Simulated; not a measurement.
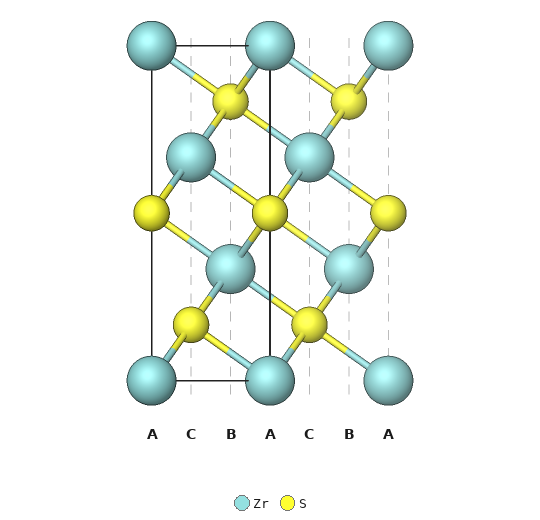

Projection along an edge of the hexagonal mesh, stacking direction [111] upwards. The dashed lines mark the three columns A (0, 0), B (1/3, 2/3) and C (2/3, 1/3). The box is the hexagonal cell of the face-centred cubic lattice. The sequence starts with the first layer at or above the cell's origin.

ZrS. Coordinates: the geometry relaxed with DFT PBE, scalar-relativistic, plane waves, PAW.

Q: Read off the stacking sequence over one period.

A: Zr(A) – S(C) – Zr(B) – S(A) – Zr(C) – S(B) (six layers in 9.06 Å).

Q: How are the S layers alone stacked?

A: S layers alone: CAB, the cubic close-packed type.

Q: Which positions between or in the S layers do the other atoms fill?

A: Zr: three octahedral sites (per hexagonal cell).

Heights of the layers:

```
layer  atoms (column)  height (Å)  to next (Å)
    1           Zr(A)        0.00         1.51
    2            S(C)        1.51         1.51
    3           Zr(B)        3.02         1.51
    4            S(A)        4.53         1.51
    5           Zr(C)        6.04         1.51
    6            S(B)        7.55         1.51
```

A run of the PBE cell relaxation behind this (2 atoms in its input) took 16 s of wall time on one thread of Arm Neoverse V1. Command: `dft run input.yaml --threads 1 --pin off --max-ram 2560MiB --backend cpu --events-out ev --progress --plain --runs-dir out`. The host was shared, and the program was a development build.
